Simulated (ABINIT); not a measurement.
## Single-point calculation, with input and output: PtS$_{2}$

The run: single-point calculation of PtS$_{2}$ (P-3m1, 3 atoms in the cell). Method and program: Kohn-Sham DFT of a periodic cell, PBE, JTH PAW PBE v2.0, no spin polarisation (ABINIT 10.8.3).

The structure derives from an entry of the Crystallography Open Database. The geometry was changed: biaxial strain of 1 %.

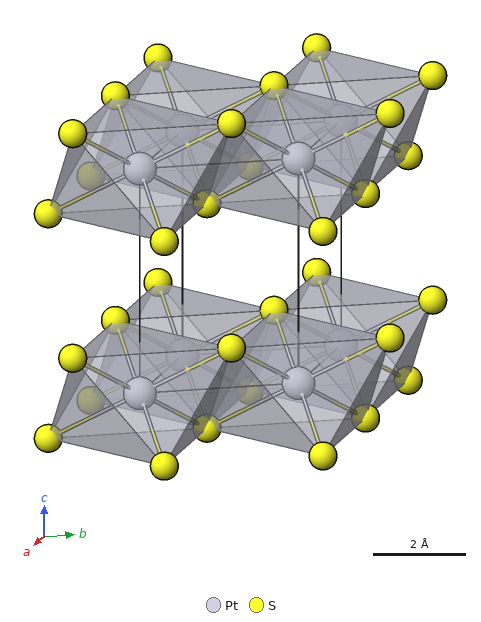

The input geometry (polyhedral view of the cell of the calculation, seen slightly off an axis; polyhedra are completed across the faces of the cell).

### Summary

```json
{"quantity": "outcome", "value": "converged"}
{"quantity": "space group (tolerance 0.01 Å)", "value": "P-3m1 (164)"}
{"quantity": "electrons treated", "value": "22"}
{"quantity": "free energy", "value": "−1298.0665 eV"}
{"quantity": "Fermi energy", "value": "6.884 eV"}
{"quantity": "gap on the k-point mesh", "value": "0.92 eV"}
{"quantity": "pressure", "value": "8.40 GPa"}
{"quantity": "largest force (length of the vector)", "value": "1.057 eV/Å"}
{"quantity": "hardware", "value": "1 thread of Arm Neoverse V1, 24 GiB of memory available, shared host"}
{"quantity": "wall time", "value": "64 s"}
{"quantity": "peak memory", "value": "0.15 GiB"}
```

Spin–orbit coupling is left out, which matters for Pt. The cell is under a pressure of 8.4 GPa at this level, so it is not at its volume of zero pressure.

### Input
```
pp_dirpath "./"
pseudos "Pt.GGA_PBE-JTH.xml, S.GGA_PBE-JTH.xml"

acell 3*1.0
rprim
     6.7626343808     0.0000000000     0.0000000000
    -3.3813171904     5.8566131703     0.0000000000
     0.0000000000     0.0000000000     9.5219519968
ntypat 2
znucl 78 16
natom 3
typat 1 2 2
xcart
     0.0000000000     0.0000000000     0.0000000000
     1.7893160002     1.0330620742     3.8949924000
    -0.0000000002     2.0661241486     1.1438076000 Angstrom
chkprim 0
chksymtnons 0
tolsym 1.0e-6

ecut 20.0
pawecutdg 40.0
pawxcdev 0

kptopt 1
ngkpt 9 9 5
nshiftk 1
shiftk 0.0 0.0 0.0

ixc 11

nband 15
occopt 3
tsmear 0.05 eV

nstep 100
tolvrs 1.0e-9

iomode 3
prtwf 0
prteig 0
prtebands 0
enunit 1
prtden 1
prtvha 1
prtvclmb 1
prtpot 1
```

Launched with:
```bash
abinit run.abi > log 2>&1
```

### Output
```
.Version 10.8.3 of ABINIT
 Symmetries : space group P-3 m 1 (#164); Bravais hP (primitive hexag.)
================================================================================
 Values of the parameters that define the memory need of the present run
     intxc =       0    ionmov =       0      iscf =      17    lmnmax =      18
     lnmax =       6     mgfft =      40  mpssoang =       3    mqgrid =    3001
     natom =       3  nloc_mem =       2    nspden =       1   nspinor =       1
    nsppol =       1      nsym =      12    n1xccc =       1    ntypat =       2
    occopt =       3   xclevel =       2
       mpw =        1628          nfft =       36000          nkpt =          50
 PAW method is used; the additional fine FFT grid is defined by:
   mgfftf=        60    nfftf =     96000
================================================================================
================================================================================

--------------------------------------------------------------------------------
------------- Echo of variables that govern the present computation ------------
--------------------------------------------------------------------------------
 -outvars: echo values of preprocessed input variables --------
            acell      1.0000000000E+00  1.0000000000E+00  1.0000000000E+00 Bohr
              amu      1.95080000E+02  3.20660000E+01
          chkprim           0
      chksymtnons           0
             ecut      2.00000000E+01 Hartree
           enunit           1
              ixc          11
         kptrlatt        9    0    0      0    9    0      0    0    5
          kptrlen      4.76097600E+01
            natom           3
            nband          15
            ngfft          30      30      40
          ngfftdg          40      40      60
             nkpt          50
            nstep         100
             nsym          12
           ntypat           2
           occopt           3
        pawecutdg      4.00000000E+01 Hartree
         pawxcdev           0
        prtebands           0
           prteig           0
           prtpot           1
         prtvclmb           1
           prtvha           1
            prtwf           0
            rprim      6.7626343808E+00  0.0000000000E+00  0.0000000000E+00
                      -3.3813171904E+00  5.8566131703E+00  0.0000000000E+00
                       0.0000000000E+00  0.0000000000E+00  9.5219519968E+00
          spgroup         164
           tolsym      1.00000000E-06
           tolvrs      1.00000000E-09
           tsmear      1.83746611E-03 Hartree
            typat      1  2  2
           useylm           1
           xangst      0.0000000000E+00  0.0000000000E+00  0.0000000000E+00
                       1.7893159988E+00  1.0330620736E+00  3.8949923983E+00
                       9.0449932195E-17  2.0661241471E+00  1.1438075983E+00
            xcart      0.0000000000E+00  0.0000000000E+00  0.0000000000E+00
                       3.3813171904E+00  1.9522043901E+00  7.3604688953E+00
                       1.7092559996E-16  3.9044087802E+00  2.1614831015E+00
             xred      0.0000000000E+00  0.0000000000E+00  0.0000000000E+00
                       6.6666666667E-01  3.3333333333E-01  7.7300000018E-01
                       3.3333333333E-01  6.6666666667E-01  2.2699999982E-01
            znucl       78.00000   16.00000

================================================================================

 chkinp: Checking input parameters for consistency.

================================================================================
== DATASET  1 ==================================================================

--- !DatasetInfo
iteration_state: {dtset: 1, }
dimensions: {natom: 3, nkpt: 50, mband: 15, nsppol: 1, nspinor: 1, nspden: 1, mpw: 1628, }
cutoff_energies: {ecut:  20.0, pawecutdg:  40.0, }
electrons: {nelect:   2.20000000E+01, charge:   0.00000000E+00, occopt:   3.00000000E+00, tsmear:   1.83746611E-03, }
meta: {optdriver: 0, ionmov: 0, optcell: 0, iscf: 17, paral_kgb: 0, }
...

 Exchange-correlation functional for the present dataset will be:
  GGA: Perdew-Burke-Ernzerhof functional - ixc=11
  J.P.Perdew, K.Burke, M.Ernzerhof, PRL 77, 3865 (1996)

 Real(R)+Recip(G) space primitive vectors, cartesian coordinates (Bohr,Bohr^-1):
 R(1)=  6.7626344  0.0000000  0.0000000  G(1)=  0.1478714  0.0853736  0.0000000
 R(2)= -3.3813172  5.8566132  0.0000000  G(2)=  0.0000000  0.1707471  0.0000000
 R(3)=  0.0000000  0.0000000  9.5219520  G(3)=  0.0000000  0.0000000  0.1050205
 Unit cell volume ucvol=  3.7712770E+02 bohr^3
 Angles (23,13,12)=  9.00000000E+01  9.00000000E+01  1.20000000E+02 degrees

 Coarse grid specifications (used for wave-functions):

 getcut: wavevector=  0.0000  0.0000  0.0000  ngfft=  30  30  40
         ecut(hartree)=     20.000   => boxcut(ratio)=   2.08667

 Fine grid specifications (used for densities):

 getcut: wavevector=  0.0000  0.0000  0.0000  ngfft=  40  40  60
         ecut(hartree)=     40.000   => boxcut(ratio)=   2.07754

--- Pseudopotential description ------------------------------------------------
- pspini: atom type   1  psp file is ./Pt.GGA_PBE-JTH.xml
 Pseudopotential format is: paw10
 basis_size (lnmax)=  6 (lmn_size= 18), orbitals=   0   0   1   1   2   2
 Spheres core radius: rc_sph= 2.51621648
 Shapefunction is SIN type: shapef(r)=[sin(pi*r/rshp)/(pi*r/rshp)]**2
 Radius for shape functions =  2.25451594
 Compensation charge density is not taken into account in XC energy/potential

- pspini: atom type   2  psp file is ./S.GGA_PBE-JTH.xml
 Pseudopotential format is: paw10
 basis_size (lnmax)=  4 (lmn_size=  8), orbitals=   0   0   1   1
 Spheres core radius: rc_sph= 1.90380259
 Shapefunction is SIN type: shapef(r)=[sin(pi*r/rshp)/(pi*r/rshp)]**2
 Radius for shape functions =  1.40128485
 Compensation charge density is not taken into account in XC energy/potential

   8.43971520E+02                                ecore*ucvol(ha*bohr**3)
--------------------------------------------------------------------------------

================================================================================

--- !BeginCycle
iteration_state: {dtset: 1, }
solver: {iscf: 17, nstep: 100, nline: 4, wfoptalg: 10, }
tolerances: {tolvrs: 1.00E-09, }
...

     iter   Etot(hartree)      deltaE(h)  residm     nres2
 ETOT  1  -47.644641841319    -4.764E+01 7.450E-02 2.256E+01
 ETOT  2  -47.816932735626    -1.723E-01 4.080E-02 2.262E+01
 ETOT  3  -47.684830091887     1.321E-01 6.674E-03 1.890E+00
 ETOT  4  -47.702519268508    -1.769E-02 2.518E-03 4.036E-01
 ETOT  5  -47.703062177516    -5.429E-04 1.362E-03 6.576E-02
 ETOT  6  -47.703159751235    -9.757E-05 3.859E-04 3.057E-02
 ETOT  7  -47.703053624586     1.061E-04 2.344E-04 1.210E-02
 ETOT  8  -47.703067340427    -1.372E-05 7.847E-05 3.132E-03
 ETOT  9  -47.703064600304     2.740E-06 6.634E-05 1.396E-03
 ETOT 10  -47.703062077218     2.523E-06 2.093E-05 3.128E-04
 ETOT 11  -47.703062274335    -1.971E-07 2.791E-05 3.661E-05
 ETOT 12  -47.703062301480    -2.715E-08 9.227E-06 1.578E-06
 ETOT 13  -47.703062340653    -3.917E-08 1.216E-05 1.141E-06
 ETOT 14  -47.703062340856    -2.021E-10 4.221E-06 8.715E-07
 ETOT 15  -47.703062339420     1.435E-09 5.712E-06 4.502E-07
 ETOT 16  -47.703062338326     1.094E-09 1.949E-06 7.040E-08
 ETOT 17  -47.703062338479    -1.529E-10 4.041E-06 2.737E-09
 ETOT 18  -47.703062338493    -1.429E-11 1.505E-06 4.562E-10

 At SCF step   18       nres2   =  4.56E-10 < tolvrs=  1.00E-09 =>converged.

 Cartesian components of stress tensor (hartree/bohr^3)
  sigma(1 1)= -2.84929465E-04  sigma(3 2)=  0.00000000E+00
  sigma(2 2)= -2.84929465E-04  sigma(3 1)=  0.00000000E+00
  sigma(3 3)= -2.86198553E-04  sigma(2 1)=  0.00000000E+00

--- !ResultsGS
iteration_state: {dtset: 1, }
comment   : Summary of ground state results
lattice_vectors:
- [  6.7626344,   0.0000000,   0.0000000, ]
- [ -3.3813172,   5.8566132,   0.0000000, ]
- [  0.0000000,   0.0000000,   9.5219520, ]
lattice_lengths: [   6.76263,    6.76263,    9.52195, ]
lattice_angles: [ 90.000,  90.000, 120.000, ] # degrees, (23, 13, 12)
lattice_volume:   3.7712770E+02
convergence: {deltae: -1.429E-11, res2:  4.562E-10, residm:  1.505E-06, diffor: null, }
etotal    :  -4.77030623E+01
entropy   :   0.00000000E+00
fermie    :   2.52994926E-01
cartesian_stress_tensor: # hartree/bohr^3
- [ -2.84929465E-04,   0.00000000E+00,   0.00000000E+00, ]
- [  0.00000000E+00,  -2.84929465E-04,   0.00000000E+00, ]
- [  0.00000000E+00,   0.00000000E+00,  -2.86198553E-04, ]
pressure_GPa:   8.3954E+00
xred      :
- [  0.0000E+00,   0.0000E+00,   0.0000E+00, Pt]
- [  6.6667E-01,   3.3333E-01,   7.7300E-01,  S]
- [  3.3333E-01,   6.6667E-01,   2.2700E-01,  S]
cartesian_forces: # hartree/bohr
- [ -6.63608556E-30,   1.14940374E-29,  -0.00000000E+00, ]
- [  1.32721711E-29,  -1.83904598E-28,  -2.05603203E-02, ]
- [ -6.63608556E-30,   1.72410560E-28,   2.05603203E-02, ]
force_length_stats: {min:   1.32721711E-29, max:   2.05603203E-02, mean:   1.37068802E-02, }
...

 Integrated electronic density in atomic spheres:
 ------------------------------------------------
 Atom  Sphere_radius  Integrated_density
    1        2.51622          8.83204736
    2        1.90380          3.57110764
    3        1.90380          3.57110764

================================================================================

 ----iterations are completed or convergence reached----

 Mean square residual over all n,k,spin=   60.076E-10; max=  15.051E-07
 reduced coordinates (array xred) for    3 atoms
       0.000000000000      0.000000000000      0.000000000000
       0.666666666667      0.333333333333      0.773000000184
       0.333333333333      0.666666666667      0.226999999816
 rms dE/dt=  9.2289E-02; max dE/dt=  1.9577E-01; dE/dt below (all hartree)
    1       0.000000000000      0.000000000000      0.000000000000
    2      -0.000000000000      0.000000000000      0.195774383146
    3       0.000000000000     -0.000000000000     -0.195774383146

 cartesian coordinates (angstrom) at end:
    1      0.00000000000000     0.00000000000000     0.00000000000000
    2      1.78931599878035     1.03306207356487     3.89499239830025
    3      0.00000000000000     2.06612414712974     1.14380759830025

 cartesian forces (hartree/bohr) at end:
    1     -0.00000000000000     0.00000000000000    -0.00000000000000
    2      0.00000000000000    -0.00000000000000    -0.02056032032216
    3     -0.00000000000000     0.00000000000000     0.02056032032216
 frms,max,avg= 9.6922279E-03 2.0560320E-02   0.000E+00  0.000E+00  0.000E+00 h/b

 cartesian forces (eV/Angstrom) at end:
    1     -0.00000000000000     0.00000000000000    -0.00000000000000
    2      0.00000000000000    -0.00000000000000    -1.05725417965785
    3     -0.00000000000000     0.00000000000000     1.05725417965785
 frms,max,avg= 4.9839440E-01 1.0572542E+00   0.000E+00  0.000E+00  0.000E+00 e/A
 length scales=  1.000000000000  1.000000000000  1.000000000000 bohr
              =  0.529177210544  0.529177210544  0.529177210544 angstroms
 Fermi (or HOMO) energy (eV) =   6.88434   Average Vxc (eV)= -10.34395
 Eigenvalues (   eV  ) for nkpt=  50  k points:
 kpt#   1, nband= 15, wtk=  0.00247, kpt=  0.0000  0.0000  0.0000 (reduced coord)
  -8.97035   -5.81062   -0.45526   -0.45526   -0.30034    2.55095    2.55095    4.68350
   5.30670    5.30670    6.36964    8.76455    8.76455   11.19552   11.95770
 prteigrs : prtvol=0 or 1, do not print more k-points.

--- !EnergyTerms
iteration_state     : {dtset: 1, }
comment             : Components of total free energy in Hartree
kinetic             :  1.69692355254589E+01
hartree             :  9.72224260464367E+00
xc                  : -1.03381210814936E+01
Ewald energy        : -4.26046784400430E+01
psp_core            :  2.23789319500943E+00
local_psp           : -3.04559661257366E+01
PAW spherical_terms :  6.76630586544696E+00
internal            : -4.77030884567142E+01
'-kT*entropy'       : -3.84622568771184E-07
total_energy        : -4.77030888413367E+01
total_energy_eV     : -1.29806717558796E+03
...

--- !EnergyTermsDC
iteration_state     : {dtset: 1, }
comment             : '"Double-counting" decomposition of free energy'
band_energy         :  5.78829496951535E-01
Ewald energy        : -4.26046784400430E+01
psp_core            :  2.23789319500943E+00
xc_dc               : -9.04449024247587E+00
PAW spherical_terms :  1.12938403668748E+00
internal            : -4.77030619538704E+01
'-kT*entropy'       : -3.84622568771184E-07
total_energy_dc     : -4.77030623384929E+01
total_energy_dc_eV  : -1.29806645440884E+03
...

--- !EnergyTermsWithPAWCore
iteration_state     : {dtset: 1, }
comment             : 'Components of total free energy, including PAW core contributions'
Total energy        : -1.92121661384035E+04
Total energy DC     : -1.92121661119007E+04
Total energy (eV)   : -5.22789673414055E+05
Total energy DC (eV): -5.22789672692876E+05
...

 Cartesian components of stress tensor (hartree/bohr^3)
  sigma(1 1)= -2.84929465E-04  sigma(3 2)=  0.00000000E+00
  sigma(2 2)= -2.84929465E-04  sigma(3 1)=  0.00000000E+00
  sigma(3 3)= -2.86198553E-04  sigma(2 1)=  0.00000000E+00

-Cartesian components of stress tensor (GPa)         [Pressure=  8.3954E+00 GPa]
- sigma(1 1)= -8.38291427E+00  sigma(3 2)=  0.00000000E+00
- sigma(2 2)= -8.38291427E+00  sigma(3 1)=  0.00000000E+00
- sigma(3 3)= -8.42025215E+00  sigma(2 1)=  0.00000000E+00

== END DATASET(S) ==============================================================
================================================================================

 -outvars: echo values of variables after computation  --------
            acell      1.0000000000E+00  1.0000000000E+00  1.0000000000E+00 Bohr
           etotal     -4.7703062338E+01
            fcart     -6.6360855635E-30  1.1494037359E-29 -0.0000000000E+00
                       1.3272171127E-29 -1.8390459775E-28 -2.0560320322E-02
                      -6.6360855635E-30  1.7241056039E-28  2.0560320322E-02
            rprim      6.7626343808E+00  0.0000000000E+00  0.0000000000E+00
                      -3.3813171904E+00  5.8566131703E+00  0.0000000000E+00
                       0.0000000000E+00  0.0000000000E+00  9.5219519968E+00
           strten     -2.8492946461E-04 -2.8492946465E-04 -2.8619855341E-04
                       0.0000000000E+00  0.0000000000E+00  0.0000000000E+00
           xangst      0.0000000000E+00  0.0000000000E+00  0.0000000000E+00
                       1.7893159988E+00  1.0330620736E+00  3.8949923983E+00
                       9.0449932195E-17  2.0661241471E+00  1.1438075983E+00
             xred      0.0000000000E+00  0.0000000000E+00  0.0000000000E+00
                       6.6666666667E-01  3.3333333333E-01  7.7300000018E-01
                       3.3333333333E-01  6.6666666667E-01  2.2699999982E-01
 Calculation completed.
```

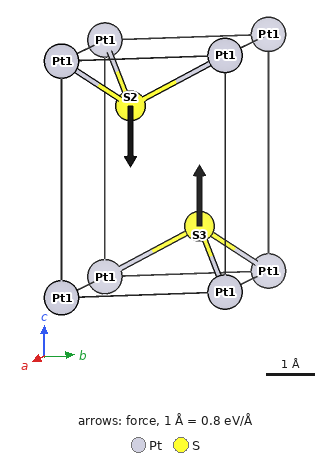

Forces on the atoms as black arrows (ball-and-stick view of the cell of the calculation, seen slightly off an axis; atoms are numbered from 1 in the order of the input). The largest act on S2, S3 (1.06 eV/Å). The geometry is not a stationary point of this energy.
